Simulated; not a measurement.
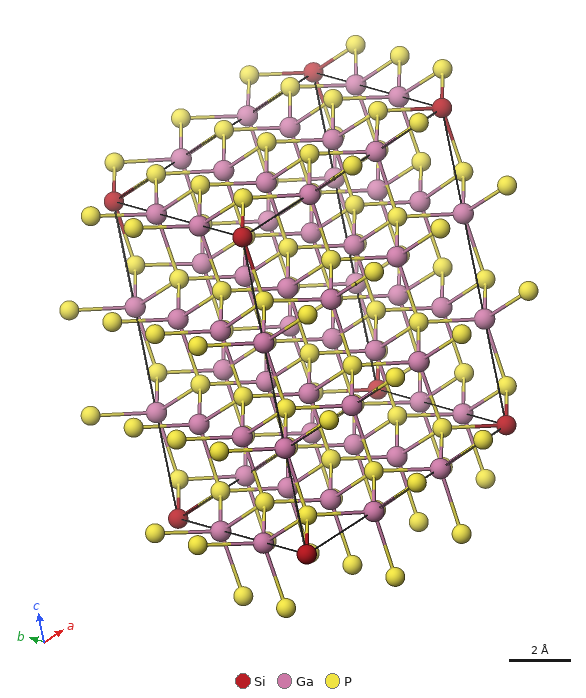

The crystal in a ball-and-stick representation, seen slightly off an axis. The parallelepiped is the simulation cell. Some atoms of the next cells are drawn as well.

A stick is drawn for Ga–P up to 2.97 Å, P–Si up to 2.53 Å (cut-off distances).

The composition is Ga26SiP27.

Which atoms are bonded to Ga?

Answer. Each Ga has four P in a tetrahedral arrangement at about 2.4 Å.

Describe the bonded network.

Answer. The bonds build a three-dimensional framework.

The cell started as a structure as deposited in the Crystallography Open Database, repeated into a supercell with a point defect put in. The atoms were relaxed in a fixed cell with DFT, PBE, plane-wave PAW, scalar-relativistic, frozen cores.

Run time: the run behind this (54 atoms in its input) needed 94 s (wall time) on 4 threads of Intel Xeon 6975P-C (Granite Rapids), with a peak memory of 6.3 GiB. The host was shared with other jobs. The program was a development build.
